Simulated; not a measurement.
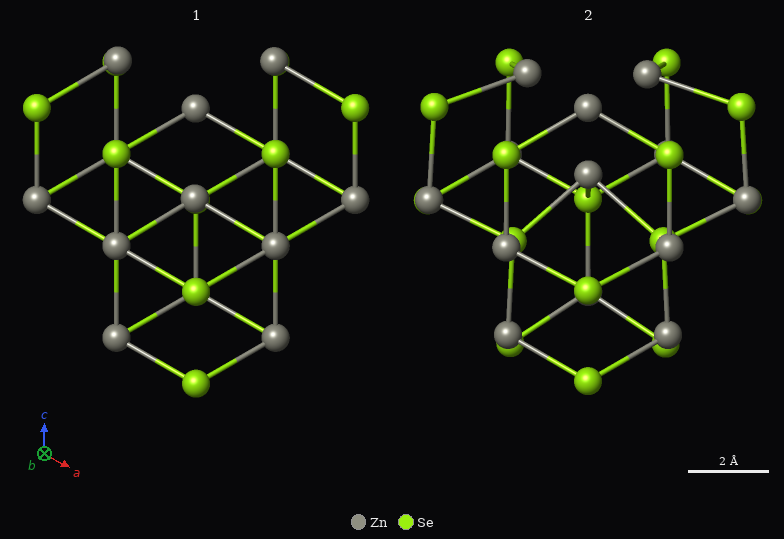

Two geometries of a defect cell of composition Zn16Se15, drawn at one scale. One is the start of a relaxation, the other its converged end. Style: ball-and-stick. Shown: the atoms within 5.0 Å of the atom that moves most (axes of the cell of the calculation (origin shifted)), along the b axis.

Level of theory: DFT PBEsol, scalar-relativistic, plane waves, PAW. (plane-wave cutoff 420 eV; k-point mesh 2 × 2 × 2; occupations gaussian; smearing width 0.02 eV; mesh shifted by (0.5, 0.5, 0.5); collinear spin; atoms relaxed in a fixed cell; force threshold 0.03 eV/Å; at most 40 steps)

**Which geometry has the lower energy?**

Structure 2 is the relaxed one. A Zn atom moves most: 0.60 Å along [0 1 3]. Largest moves by element: Zn 0.60 Å, Se 0.17 Å. The cell doesn't change. Among the contacts that change: Se–Zn 2.421 → 2.620 Å, Se–Zn 2.409 → 2.586 Å, Se–Zn 2.470 → 2.615 Å, Se–Zn 2.491 → 2.582 Å. Bond angles that change, for instance: Se–Zn–Se 109.0° → 92.2°, Se–Zn–Se 109.1° → 93.2°, Se–Zn–Se 108.7° → 94.5°. After 9 accepted moves (11 points after the start) the energy has fallen by 0.574 eV per cell of the calculation. The largest force component goes from 0.55 to 0.013 eV/Å. The line search rejected the trial step at point 10 of the run, counted from 0. 1 step only repeated the SCF at the same geometry. The forces were under the threshold at step 8 (counted from 0), but the run went on from there. The program noted that the starting moments weren't kept. Cost: 12 min on 8 threads of Arm Neoverse V1, on a shared host, peak memory 6.3 GiB.
